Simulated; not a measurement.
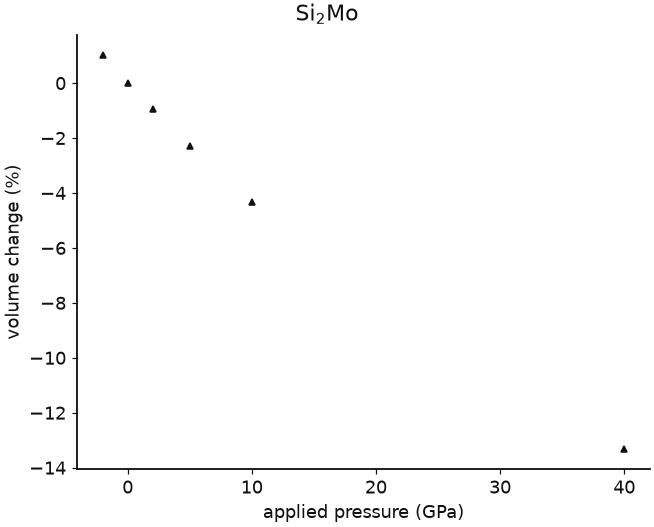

The figure shows the volume change against applied pressure for Si₂Mo, space group I4/mmm (No. 139).

Starting cell:
```
CELL_PARAMETERS angstrom
-1.60840 1.60840 3.93650
1.60840 -1.60840 3.93650
1.60840 1.60840 -3.93650
ATOMIC_POSITIONS crystal
Si 0.33510 0.33510 0.00000
Si 0.66490 0.66490 0.00000
Mo 0.00000 0.00000 0.00000
```

How it was computed, with an electronic-structure code: volume, enthalpy and cell of a crystal along a series of hydrostatic pressures at zero temperature, keeping its symmetry; changes are against the given cell; the k mesh follows the cell and the gap; plane waves with PAW datasets, Γ-centred k mesh. Level: PBE, no spin polarisation.

wave cutoff 420 eV; occupations Gaussian; k mesh at zero pressure 18×18×18; smearing width at zero pressure 0.1 eV.

The point at applied pressure 20 GPa is left out of the plot. What does the calculation give there?

| applied pressure (GPa) | volume change (%) |
| --- | --- |
| 20 | −7.84 |

Run times: 7 timed runs behind this (inputs of 3 atoms) needed 29 to 53 s of wall time each (median 36 s), on one thread of Intel Xeon 6975P-C (Granite Rapids) or Intel Xeon Platinum 8488C (Sapphire Rapids). Among them: PBE cell relaxation, 53 s. The hosts were shared with other jobs. The program was a development build.
